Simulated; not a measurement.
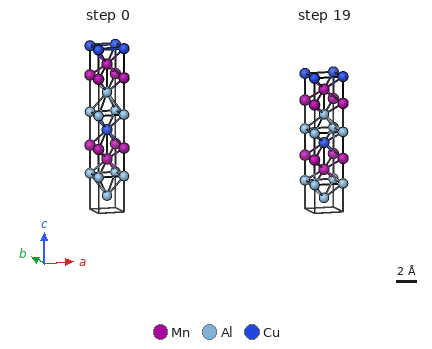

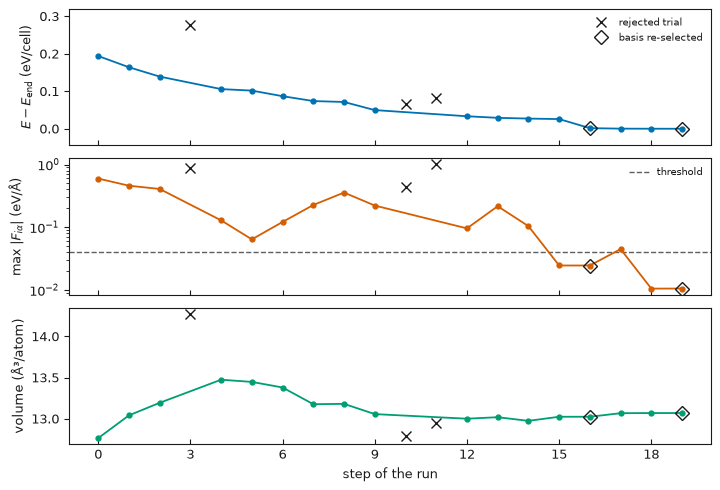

First and last geometry of a relaxation of crystalline Mn₂Al₂Cu (set up in I4mm) (coarse preliminary run), with the history of the run. Style: ball-and-stick. Shown: the conventional cell (2 times the calculation's cell), slightly off an axis. Lengths and directions refer to the drawn axes.

Theory: DFT PBE, scalar-relativistic, plane waves, PAW. Settings: plane-wave cutoff 420 eV; k-point mesh 8 × 8 × 8; occupations gaussian; smearing width 0.1 eV; collinear spin; cell and atoms relaxed; force threshold 0.04 eV/Å; at most 70 steps.

**Read the history and describe the run.**

It converged. Over 14 accepted moves (19 points after the start) the energy falls by 0.194 eV per cell of the calculation. Largest force component: 0.6 eV/Å at the start, 0.011 eV/Å at the end. Pressure: 3.82 GPa at the start and −0.07 GPa at the end. The line search rejected the trial steps at points 3, 10, 11 of the run, counted from 0. The SCF was repeated twice at an unchanged geometry on a basis and grid sized afresh for the cell, which shifted the energy by 24.2 meV per cell of the calculation at most. A Mn atom moves most relative to the cell: 0.15 Å along −c. Largest moves by element: Mn 0.15 Å, Cu 0.13 Å, Al 0.11 Å. The volume changes by +2.4 %, with a = b 2.737 → 3.060 Å (+11.8 %), c 17.038 → 13.962 Å (−18.1 %). Some distances before and after: Al–Mn 3.450 → 2.735 Å, Al–Al 2.737 → 3.060 Å, Cu–Cu 2.737 → 3.060 Å, Mn–Mn 2.737 → 3.060 Å. The space group stays I4mm (No. 107). The program noted that the starting moments weren't kept. The run may lie on a higher electronic state than the lowest, so the end point isn't shown to be the ground-state structure.

Run time: the PBE cell relaxation behind this (5 atoms in its input) took 4.9 min on 4 threads of Arm Neoverse V1, with a peak memory of 0.96 GiB. Launch command: `dft run input.yaml --threads 4 --pin off --max-ram 8192MiB --backend cpu --events-out ev --progress --plain --runs-dir out`. The host was shared, so the time is rough. The program was a development build.
